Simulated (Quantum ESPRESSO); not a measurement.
Run report: W, single-point calculation

The run: single-point calculation of W (Im-3m, 1 atom in the cell). Method and program: Kohn-Sham DFT of a periodic cell, r2SCAN, SG15 PBE 1.2, no spin polarisation (Quantum ESPRESSO 7.5).

The structure derives from an entry of the Crystallography Open Database. The volume is scaled by 1.02.

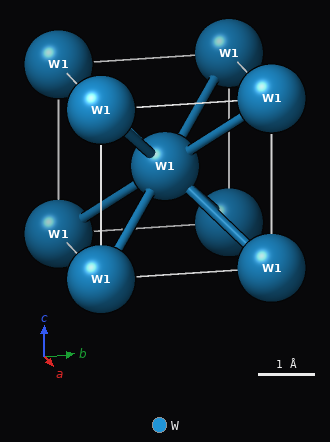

Fig. 1: The structure (ball-and-stick view of the cell 2 times as large as that of the calculation, set on its symmetry axes, seen slightly off an axis; atoms are numbered from 1 in the order of the input).

## Input
```
&CONTROL
  calculation = 'scf'
  prefix = 'pwscf'
  outdir = './tmp'
  pseudo_dir = './pseudo'
  tprnfor = .true.
  tstress = .true.
  disk_io = 'nowf'
/
&SYSTEM
  ibrav = 0
  nat = 1
  ntyp = 1
  ecutwfc = 75
  nbnd = 21
  input_dft = 'r2scan'
  occupations = 'smearing'
  smearing = 'fd'
  degauss = 0.00367493
  nosym = .true.
  nr1 = 32
  nr2 = 32
  nr3 = 32
/
&ELECTRONS
  conv_thr = 1d-08
  electron_maxstep = 120
  mixing_beta = 0.5
/
ATOMIC_SPECIES
W    183.8400 W_ONCV_PBE-1.2.upf
CELL_PARAMETERS angstrom
  -1.5928244114    1.5928244114    1.5928244114
   1.5928244114   -1.5928244114    1.5928244114
   1.5928244114    1.5928244114   -1.5928244114
ATOMIC_POSITIONS crystal
W      0.0000000000    0.0000000000    0.0000000000
K_POINTS automatic
9 9 9 0 0 0
```

Machine: 2 threads of Arm Neoverse V2, 24 GiB of memory available, shared host.

Launch command:
```bash
OMP_NUM_THREADS=1 mpirun -n 2 pw.x -nk 2 -in pw.in > pw.out
```

## The program's output
```
This program is part of the open-source Quantum ESPRESSO suite
     for quantum simulation of materials; please cite
         "P. Giannozzi et al., J. Phys.:Condens. Matter 21 395502 (2009);
         "P. Giannozzi et al., J. Phys.:Condens. Matter 29 465901 (2017);
         "P. Giannozzi et al., J. Chem. Phys. 152 154105 (2020);
          URL
     in publications or presentations arising from this work. More details at

     IMPORTANT: XC functional enforced from input :
     Exchange-correlation= R2SCAN
                           (   0   0   0   0   0 497 498)
     Any further DFT definition will be discarded
     Please, verify this is what you really want

     K-points division:     npool     =       2
     Subspace diagonalization in iterative solution of the eigenvalue problem:
     a serial algorithm will be used

     G-vector sticks info
     --------------------
     sticks:   dense  smooth     PW     G-vecs:    dense   smooth      PW
     Sum         619     619    217                 9597     9597    1985

     Using Slab Decomposition

     bravais-lattice index     =            0
     lattice parameter (alat)  =       5.2135  a.u.
     unit-cell volume          =     109.0838 (a.u.)^3
     number of atoms/cell      =            1
     number of atomic types    =            1
     number of electrons       =        28.00
     number of Kohn-Sham states=           21
     kinetic-energy cutoff     =      75.0000  Ry
     charge density cutoff     =     300.0000  Ry
     scf convergence threshold =      1.0E-08
     mixing beta               =       0.5000
     number of iterations used =            8  plain     mixing
     Exchange-correlation= R2SCAN
                           (   0   0   0   0   0 497 498)

     celldm(1)=   5.213476  celldm(2)=   0.000000  celldm(3)=   0.000000
     celldm(4)=   0.000000  celldm(5)=   0.000000  celldm(6)=   0.000000

     crystal axes: (cart. coord. in units of alat)
               a(1) = (  -0.577350   0.577350   0.577350 )
               a(2) = (   0.577350  -0.577350   0.577350 )
               a(3) = (   0.577350   0.577350  -0.577350 )

     reciprocal axes: (cart. coord. in units 2 pi/alat)
               b(1) = ( -0.000000  0.866025  0.866025 )
               b(2) = (  0.866025 -0.000000  0.866025 )
               b(3) = (  0.866025  0.866025  0.000000 )

     PseudoPot. # 1 for W  read from file:
     W_ONCV_PBE-1.2.upf
     Pseudo is Norm-conserving, Zval = 28.0
     Generated using ONCVPSP code by D. R. Hamann
     Using radial grid of  602 points,  8 beta functions with:
                l(1) =   0
                l(2) =   0
                l(3) =   1
                l(4) =   1
                l(5) =   2
                l(6) =   2
                l(7) =   3
                l(8) =   3

     atomic species   valence    mass     pseudopotential
     W                28.00   183.84000     W ( 1.00)

     No symmetry found

   Cartesian axes

     site n.     atom                  positions (alat units)
         1        W      tau(   1) = (   0.0000000   0.0000000   0.0000000  )

     number of k points=   365  Fermi-Dirac smearing, width (Ry)=  0.0037

     Number of k-points >= 100: set verbosity='high' to print them.

     Dense  grid:     9597 G-vectors     FFT dimensions: (  32,  32,  32)

     WARNING: libxc functional with ID  497 depends
      on external parameters: check the user_guide of
      QE if you need to modify them or to check their
      default values.

     WARNING: libxc functional with ID  498 depends
      on external parameters: check the user_guide of
      QE if you need to modify them or to check their
      default values.

     Initial potential from superposition of free atoms

     starting charge      27.9330, renormalised to      28.0000
     Starting wfcs are random

     Self-consistent Calculation

     iteration #  1     ecut=    75.00 Ry     beta= 0.50
     Davidson diagonalization with overlap
     ethr =  1.00E-02,  avg # of iterations =  8.3

     total energy              =    -542.57102976 Ry
     estimated scf accuracy    <      48.40565374 Ry

     iteration #  2     ecut=    75.00 Ry     beta= 0.50
     Davidson diagonalization with overlap
     ethr =  1.00E-02,  avg # of iterations =  1.0

     total energy              =    -542.79168498 Ry
     estimated scf accuracy    <      14.43715707 Ry

     iteration #  3     ecut=    75.00 Ry     beta= 0.50
     Davidson diagonalization with overlap
     ethr =  1.00E-02,  avg # of iterations =  1.0

     total energy              =    -542.80107632 Ry
     estimated scf accuracy    <       0.06396298 Ry

     iteration #  4     ecut=    75.00 Ry     beta= 0.50
     Davidson diagonalization with overlap
     ethr =  2.28E-04,  avg # of iterations =  1.2

     total energy              =    -542.80161668 Ry
     estimated scf accuracy    <       0.00151588 Ry

     iteration #  5     ecut=    75.00 Ry     beta= 0.50
     Davidson diagonalization with overlap
     ethr =  5.41E-06,  avg # of iterations =  2.6

     total energy              =    -542.80163403 Ry
     estimated scf accuracy    <       0.00007186 Ry

     iteration #  6     ecut=    75.00 Ry     beta= 0.50
     Davidson diagonalization with overlap
     ethr =  2.57E-07,  avg # of iterations =  1.1

     total energy              =    -542.80163679 Ry
     estimated scf accuracy    <       0.00002319 Ry

     iteration #  7     ecut=    75.00 Ry     beta= 0.50
     Davidson diagonalization with overlap
     ethr =  8.28E-08,  avg # of iterations =  1.0

     total energy              =    -542.80163700 Ry
     estimated scf accuracy    <       0.00000022 Ry

     iteration #  8     ecut=    75.00 Ry     beta= 0.50
     Davidson diagonalization with overlap
     ethr =  7.94E-10,  avg # of iterations =  2.0

     total energy              =    -542.80163701 Ry
     estimated scf accuracy    <       0.00000001 Ry

     iteration #  9     ecut=    75.00 Ry     beta= 0.50
     Davidson diagonalization with overlap
     ethr =  3.90E-11,  avg # of iterations =  1.8

     End of self-consistent calculation

     Number of k-points >= 100: set verbosity='high' to print the bands.

     the Fermi energy is    34.1802 ev

!    total energy              =    -542.80163701 Ry
     estimated scf accuracy    <          7.2E-09 Ry
     smearing contrib. (-TS)   =      -0.00057736 Ry
     internal energy E=F+TS    =    -542.80105965 Ry

     The total energy is F=E-TS. E is the sum of the following terms:
     one-electron contribution =    -123.97934066 Ry
     hartree contribution      =      96.62660811 Ry
     xc contribution           =     -41.50194482 Ry
     ewald contribution        =    -473.94638229 Ry

     convergence has been achieved in   9 iterations

     Forces acting on atoms (cartesian axes, Ry/au):

     atom    1 type  1   force =     0.00000000    0.00000000    0.00000000

     Total force =     0.000000     Total SCF correction =     0.000011

     Computing stress (Cartesian axis) and pressure

          total   stress  (Ry/bohr**3)                   (kbar)     P=     -169.47
  -0.00115203   0.00000000  -0.00000000         -169.47        0.00       -0.00
   0.00000000  -0.00115203   0.00000000            0.00     -169.47        0.00
  -0.00000000   0.00000000  -0.00115203           -0.00        0.00     -169.47

=------------------------------------------------------------------------------=
   JOB DONE.
=------------------------------------------------------------------------------=
```

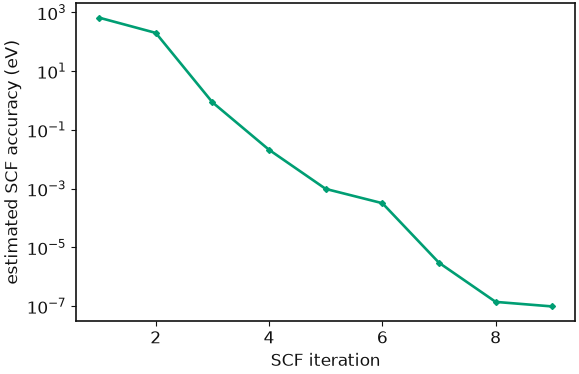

Fig. 2: Convergence of the self-consistent field: estimated SCF accuracy against the iteration. The field takes 9 iterations in all.

## Key numbers

- outcome: converged
- space group (tolerance 0.01 Å): Im-3m (229)
- electrons treated: 28
- free energy: −7385.1925 eV
- Fermi energy: 34.180 eV
- gap on the k-point mesh: none (metallic)
- pressure: −16.95 GPa
- largest force (length of the vector): under 0.001 eV/Å
- wall time: 2.4 min (CPU time 4.8 min)
- peak memory: 0.24 GiB

## Notes

Further notes kept with the run: potentials made for another functional. Points of doubt noted for this run: coarse mesh; potentials made for another functional. Spin–orbit coupling is left out, which matters for W. The cell is under a tension of 16.9 GPa at this level, so it is not at its volume of zero pressure.
